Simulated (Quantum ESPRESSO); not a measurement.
## Single-point calculation, with input and output: WC (part 2 of 2)

Continued. System: WC (2 atoms in the cell). Method: Kohn-Sham DFT of a periodic cell, PBEsol, GBRV 1.5 PBEsol, no spin polarisation (Quantum ESPRESSO 7.5); cutoff 761.92 eV, 10×10×9 k-mesh, fermi-dirac of 0.05 eV. The structure derives from an entry of the Crystallography Open Database. The volume is scaled by 0.94.

Geometry of the input (Å; fractional positions):
```
2.8472  0.0000  0.0000
-1.4236  2.4657  0.0000
0.0000  0.0000  2.7787
W  0.0000  0.0000  0.0000
C  0.6667  0.3333  0.5000
```

What the program printed, continued:
```
          k = 0.0000 0.2309 0.2277 (   934 PWs)   bands (ev):

   -51.7638 -16.1461 -15.9919 -15.7176   9.1650  16.5269  17.7905  19.3441
    20.2337  23.0625  25.4645  28.5133  29.1867  32.3296  35.7126

          k = 0.0000 0.2309 0.3415 (   938 PWs)   bands (ev):

   -51.7457 -16.4435 -15.9575 -15.6868  10.1284  15.3368  18.3064  19.0547
    20.5507  22.6632  25.5311  28.0946  29.1115  33.1041  36.8876

          k = 0.0000 0.2309 0.4554 (   950 PWs)   bands (ev):

   -51.7338 -16.6321 -15.9340 -15.6666  10.9538  14.3371  18.7643  18.9329
    20.2712  22.7150  26.5569  27.3785  28.7181  34.0836  36.8650

          k = 0.0000 0.3464 0.0000 (   935 PWs)   bands (ev):

   -51.7619 -16.3542 -15.8283 -15.7122   9.2106  15.6524  18.6026  19.0272
    20.3736  24.8489  25.8217  27.0363  28.7378  32.5358  37.1335

          k = 0.0000 0.3464 0.1138 (   937 PWs)   bands (ev):

   -51.7557 -16.3398 -15.8202 -15.8171   9.4186  15.6986  18.1725  19.3595
    20.0978  24.2987  26.0595  28.0089  28.4746  33.0600  36.4397

          k = 0.0000 0.3464 0.2277 (   933 PWs)   bands (ev):

   -51.7399 -16.3039 -16.0854 -15.7887   9.9147  15.5760  17.8265  19.3570
    19.9793  23.9426  25.7945  28.8667  29.3607  33.6546  35.8384

          k = 0.0000 0.3464 0.3415 (   932 PWs)   bands (ev):

   -51.7219 -16.3824 -16.2556 -15.7563  10.4114  15.1958  18.0373  18.5492
    20.4321  24.0618  25.8119  29.0411  30.0786  34.0831  36.4776

          k = 0.0000 0.3464 0.4554 (   937 PWs)   bands (ev):

   -51.7101 -16.5641 -16.2299 -15.7349  10.6812  14.9742  18.0624  18.3415
    20.3614  24.2744  26.9622  28.2998  30.2044  34.9477  36.9274

          k = 0.0000 0.4619 0.0000 (   939 PWs)   bands (ev):

   -51.7422 -16.5989 -15.8867 -15.6764  10.2131  14.9408  18.3367  18.3656
    21.2106  24.6150  26.5301  26.9181  29.1594  32.5235  36.7071

          k = 0.0000 0.4619 0.1138 (   934 PWs)   bands (ev):

   -51.7361 -16.5827 -15.8751 -15.7819  10.3432  14.8630  17.6671  19.4063
    20.4853  24.9227  26.4969  27.5657  28.7848  33.2530  36.3514

          k = 0.0000 0.4619 0.2277 (   928 PWs)   bands (ev):

   -51.7204 -16.5413 -16.0422 -15.8456  10.5539  14.6711  17.7104  19.2098
    20.4527  25.3549  26.0211  28.9702  29.0139  33.9752  36.1398

          k = 0.0000 0.4619 0.3415 (   928 PWs)   bands (ev):

   -51.7026 -16.4938 -16.3271 -15.8117  10.5577  14.7590  17.9595  18.1560
    21.2396  25.7326  26.0485  29.4516  30.4333  33.6816  36.7276

          k = 0.0000 0.4619 0.4554 (   922 PWs)   bands (ev):

   -51.6910 -16.5087 -16.4611 -15.7895  10.4369  15.0875  17.5837  17.9106
    21.5338  25.9750  27.3228  29.0930  31.2985  33.8476  36.0266

          k = 0.0000-0.5774 0.0000 (   934 PWs)   bands (ev):

   -51.7347 -16.6904 -15.9088 -15.6626  10.6586  14.6764  18.0995  18.1145
    21.5361  24.5286  26.9323  27.3301  29.2492  32.1643  35.5281

          k = 0.0000-0.5774 0.1138 (   934 PWs)   bands (ev):

   -51.7286 -16.6735 -15.8971 -15.7672  10.7544  14.5232  17.4452  19.3761
    20.5797  25.4071  26.9411  27.2601  29.0621  32.7842  35.6488

          k = 0.0000-0.5774 0.2277 (   928 PWs)   bands (ev):

   -51.7130 -16.6304 -16.0252 -15.8671  10.8212  14.3055  17.6273  19.1343
    20.7368  26.1632  26.2703  28.5478  29.0912  33.5763  36.1561

          k = 0.0000-0.5774 0.3415 (   930 PWs)   bands (ev):

   -51.6952 -16.5809 -16.3080 -15.8328  10.5984  14.5568  17.8950  18.0129
    21.8472  26.1854  26.6528  29.3087  30.3041  33.5208  36.7458

          k = 0.0000-0.5774 0.4554 (   922 PWs)   bands (ev):

   -51.6836 -16.5482 -16.4868 -15.8102  10.3412  15.0456  17.4163  17.7466
    22.3760  26.8390  27.4407  29.3218  31.6579  33.1149  35.3878

          k = 0.1000 0.1732 0.0000 (   937 PWs)   bands (ev):

   -51.7921 -15.9518 -15.7672 -15.7443   7.9069  16.9270  18.1622  19.1403
    20.4437  25.1598  26.6616  27.4705  27.4855  30.9214  36.1055

          k = 0.1000 0.1732 0.1138 (   939 PWs)   bands (ev):

   -51.7858 -15.9429 -15.8766 -15.7338   8.1975  17.0922  17.9624  19.1375
    20.3302  24.0864  26.2188  27.8889  28.4603  31.2004  35.8285

          k = 0.1000 0.1732 0.2277 (   940 PWs)   bands (ev):

   -51.7698 -16.1582 -15.9074 -15.7072   8.9801  16.7428  17.7412  19.2437
    20.5969  22.8104  25.4474  28.2647  29.1792  31.7968  36.0310

          k = 0.1000 0.1732 0.3415 (   936 PWs)   bands (ev):

   -51.7516 -16.4590 -15.8736 -15.6767  10.0383  15.3241  18.3349  19.2547
    20.7448  22.3637  25.5442  27.6591  28.9412  32.5918  37.2069

          k = 0.1000 0.1732 0.4554 (   938 PWs)   bands (ev):

   -51.7397 -16.6489 -15.8511 -15.6566  11.0145  14.1361  18.6655  19.4062
    20.3739  22.4225  26.5503  26.9877  28.3930  33.6480  36.5761

          k = 0.1000 0.2887 0.0000 (   931 PWs)   bands (ev):

   -51.7702 -16.2224 -15.8295 -15.7275   8.8391  16.0337  18.5904  19.4054
    19.8829  24.7118  25.7536  27.2161  28.7419  32.4251  36.5495

          k = 0.1000 0.2887 0.1138 (   933 PWs)   bands (ev):

   -51.7640 -16.2091 -15.8364 -15.8183   9.0727  16.1930  18.2392  19.0503
    20.1728  23.8330  26.3284  27.8961  28.6833  32.7927  35.9720

          k = 0.1000 0.2887 0.2277 (   932 PWs)   bands (ev):

   -51.7482 -16.1804 -16.0994 -15.7900   9.6610  16.3126  17.3540  19.1762
    20.2230  23.2951  26.1944  28.3793  29.5931  33.3269  35.6189

          k = 0.1000 0.2887 0.3415 (   934 PWs)   bands (ev):

   -51.7301 -16.4030 -16.1309 -15.7576  10.3392  15.5274  17.5400  18.9225
    20.3636  23.5254  26.1305  28.1682  30.0532  34.0160  36.5448

          k = 0.1000 0.2887 0.4554 (   939 PWs)   bands (ev):

   -51.7183 -16.5877 -16.1056 -15.7362  10.8052  14.9123  17.5917  19.1764
    20.0508  23.8338  26.9673  27.6230  29.8447  34.9069  37.4001

          k = 0.1000 0.4041 0.0000 (   934 PWs)   bands (ev):

   -51.7483 -16.4827 -15.9144 -15.6875   9.9128  15.2429  18.5444  18.6143
    20.7958  24.2846  25.4954  27.2903  29.5720  32.9179  37.7858

          k = 0.1000 0.4041 0.1138 (   932 PWs)   bands (ev):

   -51.7421 -16.4673 -15.9026 -15.7937  10.0625  15.3099  17.8512  19.1243
    20.4853  24.0864  26.2989  27.6900  29.1962  33.4947  36.9059

          k = 0.1000 0.4041 0.2277 (   930 PWs)   bands (ev):

   -51.7264 -16.4282 -16.0557 -15.8725  10.3643  15.2935  17.5273  18.9064
    20.3474  24.5119  26.4400  28.5877  29.5861  33.9622  36.2183

          k = 0.1000 0.4041 0.3415 (   930 PWs)   bands (ev):

   -51.7086 -16.3872 -16.3383 -15.8382  10.5515  15.2055  17.2805  18.6374
    20.6868  25.1931  26.3781  28.9194  30.7033  33.8560  36.6236

          k = 0.1000 0.4041 0.4554 (   930 PWs)   bands (ev):

   -51.6969 -16.5258 -16.3513 -15.8156  10.5758  15.3039  16.7382  19.0196
    20.6230  25.6593  27.2862  28.5207  31.1494  34.4662  36.5862

          k = 0.1000 0.5196 0.0000 (   935 PWs)   bands (ev):

   -51.7347 -16.6392 -15.9662 -15.6626  10.7071  14.7893  18.1152  18.1959
    21.4886  24.0316  26.0082  27.2597  29.8999  33.0039  36.3722

          k = 0.1000 0.5196 0.1138 (   929 PWs)   bands (ev):

   -51.7286 -16.6226 -15.9541 -15.7672  10.7855  14.7449  17.4721  19.1011
    20.6273  24.8609  26.3754  27.3974  29.5149  33.5637  36.1796

          k = 0.1000 0.5196 0.2277 (   930 PWs)   bands (ev):

   -51.7130 -16.5804 -16.0254 -15.9229  10.8366  14.6296  17.5927  18.6572
    20.7220  25.7890  26.5436  28.3590  29.4141  34.0855  36.1526

          k = 0.1000 0.5196 0.3415 (   929 PWs)   bands (ev):

   -51.6952 -16.5319 -16.3079 -15.8875  10.6529  14.8020  17.1382  18.5638
    21.4649  26.3178  26.8851  28.9852  30.6182  33.5908  36.5611

          k = 0.1000 0.5196 0.4554 (   927 PWs)   bands (ev):

   -51.6836 -16.5000 -16.4865 -15.8642  10.4345  15.2598  16.3043  18.9083
    21.7739  27.1192  27.5106  29.0760  31.8332  33.1358  35.6477

          k = 0.2000 0.3464 0.0000 (   935 PWs)   bands (ev):

   -51.7506 -16.4045 -15.9608 -15.6918   9.8188  15.4210  18.6317  18.7733
    20.5104  23.9665  25.0517  27.4420  29.9814  33.2187  37.6663

          k = 0.2000 0.3464 0.1138 (   929 PWs)   bands (ev):

   -51.7444 -16.3897 -15.9487 -15.7982   9.9728  15.6382  17.8648  18.8355
    20.5992  23.5172  26.2228  27.7668  29.6356  33.6183  36.8595

          k = 0.2000 0.3464 0.2277 (   933 PWs)   bands (ev):

   -51.7287 -16.3523 -16.0605 -15.9178  10.3025  16.0916  16.7872  18.8093
    20.3087  24.1521  26.8327  28.3956  29.8688  33.8132  36.2473

          k = 0.2000 0.3464 0.3415 (   927 PWs)   bands (ev):

   -51.7109 -16.3562 -16.3005 -15.8825  10.5646  15.8026  16.5915  18.7195
    20.4656  25.0872  26.8755  28.3162  30.8833  33.9442  36.5087

          k = 0.2000 0.3464 0.4554 (   933 PWs)   bands (ev):

   -51.6992 -16.5324 -16.2773 -15.8593  10.6649  15.5645  16.2978  19.3951
    20.2112  25.6901  27.4471  27.9775  31.1721  34.8094  36.7338

          k = 0.2000 0.4619 0.0000 (   934 PWs)   bands (ev):

   -51.7347 -16.5301 -16.0853 -15.6627  10.7831  15.0102  18.0571  18.3689
    21.5040  23.3554  24.7658  27.1930  30.8509  34.0213  38.0609

          k = 0.2000 0.4619 0.1138 (   929 PWs)   bands (ev):

   -51.7286 -16.5143 -16.0723 -15.7672  10.8330  15.2235  17.4165  18.5587
    20.9368  23.8331  25.8753  27.3849  30.4448  34.4505  37.0804

          k = 0.2000 0.4619 0.2277 (   925 PWs)   bands (ev):

   -51.7130 -16.4739 -16.0399 -16.0244  10.8617  15.4459  17.0245  18.1922
    20.6691  25.1298  26.8599  28.3968  29.9999  34.4777  36.1624

          k = 0.2000 0.4619 0.3415 (   926 PWs)   bands (ev):

   -51.6952 -16.4279 -16.3073 -16.0012  10.7462  15.2917  16.5360  18.7034
    20.9162  26.4108  27.2948  28.8123  30.9655  33.4823  36.1489

          k = 0.2000 0.4619 0.4554 (   923 PWs)   bands (ev):

   -51.6836 -16.4873 -16.3961 -15.9762  10.6028  15.2397  15.9803  19.6953
    20.8797  27.3535  27.7743  28.6899  32.0840  33.2004  35.6736

          k = 0.2000 0.5774 0.0000 (   934 PWs)   bands (ev):

   -51.7286 -16.5737 -16.1365 -15.6516  11.2191  14.8818  17.6740  18.2328
    22.0199  23.1255  25.1091  26.3953  31.1394  35.0262  37.3355

          k = 0.2000 0.5774 0.1138 (   930 PWs)   bands (ev):

   -51.7225 -16.5575 -16.1232 -15.7553  11.2122  15.0632  17.2467  18.3544
    21.0427  24.5700  25.4321  26.8738  30.7315  35.3408  36.7468

          k = 0.2000 0.5774 0.2277 (   923 PWs)   bands (ev):

   -51.7069 -16.5163 -16.0894 -16.0111  11.0939  15.1400  17.4636  17.6476
    20.9194  25.6238  26.7026  28.1960  30.0549  34.9090  36.3861

          k = 0.2000 0.5774 0.3415 (   921 PWs)   bands (ev):

   -51.6892 -16.4689 -16.2922 -16.0500  10.8237  14.9746  16.5686  18.7772
    21.2806  26.3485  27.9997  29.0399  30.6169  33.5080  36.2243

          k = 0.2000 0.5774 0.4554 (   924 PWs)   bands (ev):

   -51.6777 -16.4697 -16.4376 -16.0243  10.5950  14.8896  16.0192  19.8040
    21.4569  27.0973  28.7892  29.0976  32.1602  32.5579  35.2110

          k = 0.3000 0.5196 0.0000 (   936 PWs)   bands (ev):

   -51.7263 -16.4783 -16.2736 -15.6474  11.4408  15.0270  17.3603  18.2901
    22.6247  22.7226  24.3197  25.9260  31.7254  36.4035  38.4253

          k = 0.3000 0.5196 0.1138 (   931 PWs)   bands (ev):

   -51.7202 -16.4628 -16.2593 -15.7508  11.3847  15.4523  16.9339  17.9948
    21.4294  24.1417  25.1909  26.4338  31.3859  36.5591  37.4054

          k = 0.3000 0.5196 0.2277 (   925 PWs)   bands (ev):

   -51.7046 -16.4232 -16.2229 -16.0061  11.1970  15.6955  16.8841  17.4481
    21.0513  25.1164  27.0608  27.8903  30.6946  35.1032  36.9728

          k = 0.3000 0.5196 0.3415 (   922 PWs)   bands (ev):

   -51.6869 -16.3777 -16.2858 -16.1810  10.9215  14.9209  16.5810  18.7888
    21.1418  26.0623  28.4984  29.4746  30.5879  33.2437  36.2343

          k = 0.3000 0.5196 0.4554 (   926 PWs)   bands (ev):

   -51.6754 -16.4632 -16.3475 -16.1535  10.7151  14.4351  16.3112  20.1367
    21.2276  26.8497  29.0160  29.7394  32.1539  32.3070  34.7573

     the Fermi energy is    21.9752 ev

!    total energy              =    -170.54916590 Ry
     estimated scf accuracy    <          3.3E-10 Ry
     smearing contrib. (-TS)   =      -0.00014585 Ry
     internal energy E=F+TS    =    -170.54902005 Ry

     The total energy is F=E-TS. E is the sum of the following terms:
     one-electron contribution =      -7.18027790 Ry
     hartree contribution      =      16.25336407 Ry
     xc contribution           =     -44.84819766 Ry
     ewald contribution        =    -134.77390857 Ry

     convergence has been achieved in   8 iterations

     negative rho (up, down):  6.600E-02 0.000E+00

     Forces acting on atoms (cartesian axes, Ry/au):

     atom    1 type  1   force =    -0.00000000   -0.00000000    0.00000000
     atom    2 type  2   force =    -0.00000000   -0.00000000    0.00000000

     Total force =     0.000000     Total SCF correction =     0.000000

     Computing stress (Cartesian axis) and pressure

     negative rho (up, down):  6.600E-02 0.000E+00
          total   stress  (Ry/bohr**3)                   (kbar)     P=      257.62
   0.00167790   0.00000000   0.00000000          246.83        0.00        0.00
   0.00000000   0.00167790   0.00000000            0.00      246.83        0.00
  -0.00000000   0.00000000   0.00189809           -0.00        0.00      279.22

=------------------------------------------------------------------------------=
   JOB DONE.
=------------------------------------------------------------------------------=
```

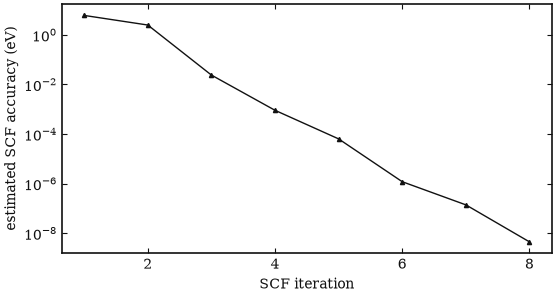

Convergence of the self-consistent field: estimated SCF accuracy against the iteration. The field takes 8 iterations in all.

Results in brief:

```csv
quantity,value
outcome,converged
space group (tolerance 0.01 Å),P-6m2 (187)
electrons treated,18
free energy,−2320.4396 eV
Fermi energy,21.975 eV
gap on the k-point mesh,none (metallic)
pressure,25.76 GPa
largest force (length of the vector),under 0.001 eV/Å
hardware,"2 threads of Arm Neoverse V2, 24 GiB of memory available, shared host"
wall time,7.2 s (CPU time 14 s)
peak memory,0.26 GiB
```

Notes on the run: negative rho. Spin–orbit coupling is left out, which matters for W. The cell is under a pressure of 26 GPa at this level, so it is not at its volume of zero pressure.
